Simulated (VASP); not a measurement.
This input was run:

POSCAR:
```
ZnO
1.0
    3.2879671587      0.0000000000      0.0000000000
   -1.6439835793      2.8474630862      0.0000000000
    0.0000000000      0.0000000000      7.1304413500
Zn O
2 2
Direct
    0.0000000000      0.0000000000      0.2500000000
    0.0000000000      0.0000000000      0.7500000000
    0.6666666667      0.3333333333      0.7500000000
    0.3333333333      0.6666666667      0.2500000000
```

INCAR.step1:
```
SYSTEM = ZnO
ALGO     = Fast           ! electronic algorithm
EDIFF    = 1E-7           ! SCF threshold, eV
ENCUT    = 520            ! plane-wave cutoff, eV
ISIF     = 2              ! what is computed and relaxed
ISMEAR   = 0              ! smearing method
LASPH    = .TRUE.         ! aspherical terms in the spheres
LCHARG   = .TRUE.         ! write CHGCAR
LREAL    = .FALSE.        ! projectors in reciprocal space
LWAVE    = .FALSE.        ! write WAVECAR
NELM     = 100            ! most SCF steps
PREC     = Accurate       ! precision mode
SIGMA    = 0.02           ! smearing width, eV
```

KPOINTS.step1:
```
k-points
0
G
  10 10 4
  0 0 0
```

INCAR.step2:
```
SYSTEM = ZnO
ALGO     = Fast           ! electronic algorithm
EDIFF    = 1E-7           ! SCF threshold, eV
ENCUT    = 520            ! plane-wave cutoff, eV
ICHARG   = 11             ! starting density
ISIF     = 2              ! what is computed and relaxed
ISMEAR   = 0              ! smearing method
LASPH    = .TRUE.         ! aspherical terms in the spheres
LCHARG   = .FALSE.        ! write CHGCAR
LREAL    = .FALSE.        ! projectors in reciprocal space
LWAVE    = .FALSE.        ! write WAVECAR
NELM     = 100            ! most SCF steps
PREC     = Accurate       ! precision mode
SIGMA    = 0.05           ! smearing width, eV
```

KPOINTS.step2:
```
path GMKGALHA,LM,KH
15
line-mode
reciprocal
 0.0000000000  0.0000000000  0.0000000000  G
 0.5000000000  0.0000000000  0.0000000000  M

 0.5000000000  0.0000000000  0.0000000000  M
 0.3333333333  0.3333333333  0.0000000000  K

 0.3333333333  0.3333333333  0.0000000000  K
 0.0000000000  0.0000000000  0.0000000000  G

 0.0000000000  0.0000000000  0.0000000000  G
 0.0000000000  0.0000000000  0.5000000000  A

 0.0000000000  0.0000000000  0.5000000000  A
 0.5000000000  0.0000000000  0.5000000000  L

 0.5000000000  0.0000000000  0.5000000000  L
 0.3333333333  0.3333333333  0.5000000000  H

 0.3333333333  0.3333333333  0.5000000000  H
 0.0000000000  0.0000000000  0.5000000000  A

 0.5000000000  0.0000000000  0.5000000000  L
 0.5000000000  0.0000000000  0.0000000000  M

 0.3333333333  0.3333333333  0.0000000000  K
 0.3333333333  0.3333333333  0.5000000000  H
```

System: ZnO, space group P6_3/mmc (No. 194), 4 atoms in the cell.

Level of theory: LDA, VASP PAW LDA potentials, release 64 (Zn, O), no spin polarisation, no spin-orbit coupling, 10×10×4 k mesh, 520 eV cutoff; code VASP.

Predict the main features of the band structure and density of states. The path is Γ–M–K–Γ–A–L–H–A|L–M|K–H.

The bands leave a gap. The gap along this path is 0.76 eV and direct: both edges lie at Γ. At A the top valence band lies only 0.01 eV lower. Two bands meet at the valence-band top at Γ: it is doubly degenerate (spin aside). The next level lies only 0.01 eV lower. The direct gaps are 1.89 eV at A and 0.76 eV at Γ. Within the window shown, the tallest peak of the filled states lies 5.0 eV under the valence-band top, at about 16 states per eV and cell.

LDA, GGA and most meta-GGA functionals understate gaps. The usual form of ZnO is wurtzite.

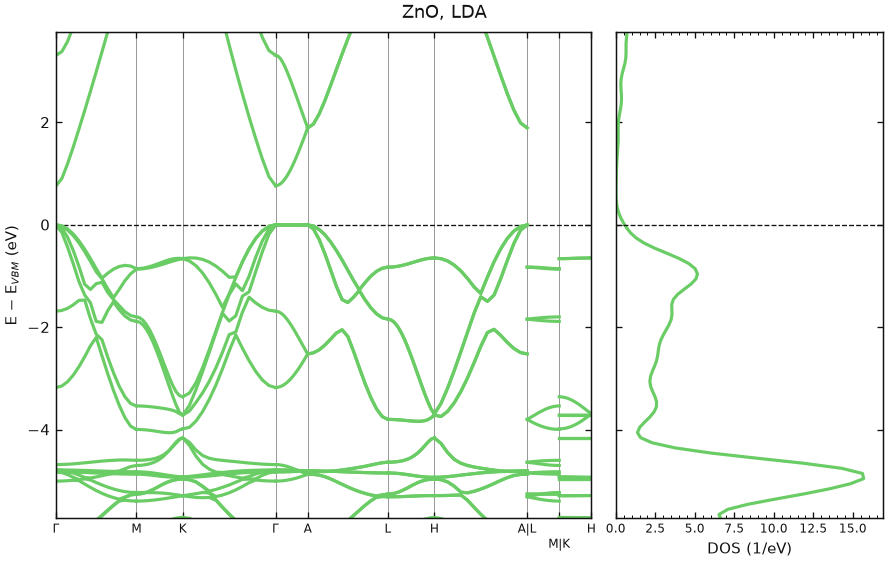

Band structure and density of states. Energies are counted from the top of the valence band. The DOS curve is built from the levels of the k mesh with Gaussians 0.55 eV wide, which also blur the band edges; ripples of that width can come from the mesh.

The LDA band structure behind this (4 atoms in its input) took 64 s of wall time on one MPI rank of Intel Xeon 6975P-C (Granite Rapids). Command: `mpirun -np 1 vasp_std > vasp.out`. The host was shared with other jobs, which can slow a run.
